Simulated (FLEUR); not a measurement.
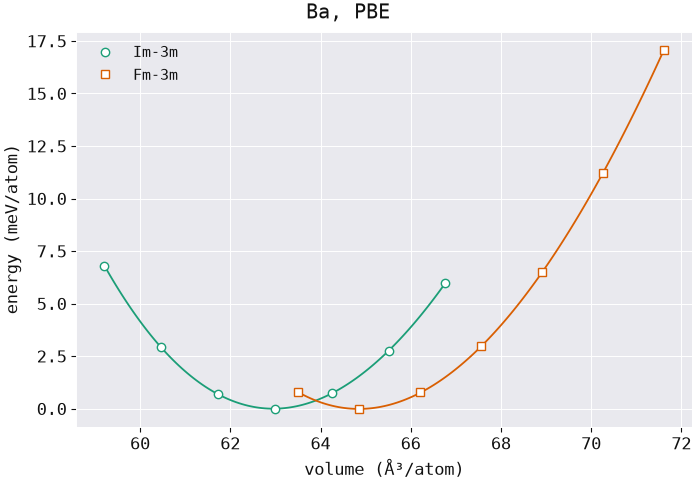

Plotted: energy against volume, with one curve for each structure, for Ba. Each energy curve has its own zero, so the curves don't rank the structures.

How it was computed, with FLEUR MaX-R8.1 (later development tree): all-electron LAPW DFT, no spin polarisation; energies at scaled volumes of the given cell, shape and fractions fixed, counted from the fit's minimum, third-order Birch-Murnaghan fit. Level: PBE.

- occupations: Fermi–Dirac
- smearing width: 0.05 eV
- potentials: all electron

Settings that differ: Im-3m: k mesh 8×8×8; Fm-3m: k mesh 7×7×7.

Tabulate the plotted points.

Im-3m:
```
volume (Å³/atom)  energy (meV/atom)
           59.21               6.80
           60.47               2.91
           61.73               0.68
           62.99               0.00
           64.25               0.72
           65.51               2.76
           66.77               5.97
```

Fm-3m:
```
volume (Å³/atom)  energy (meV/atom)
           63.51               0.79
           64.86              -0.01
           66.21               0.79
           67.56               2.96
           68.91               6.49
           70.27              11.23
           71.62              17.06
```
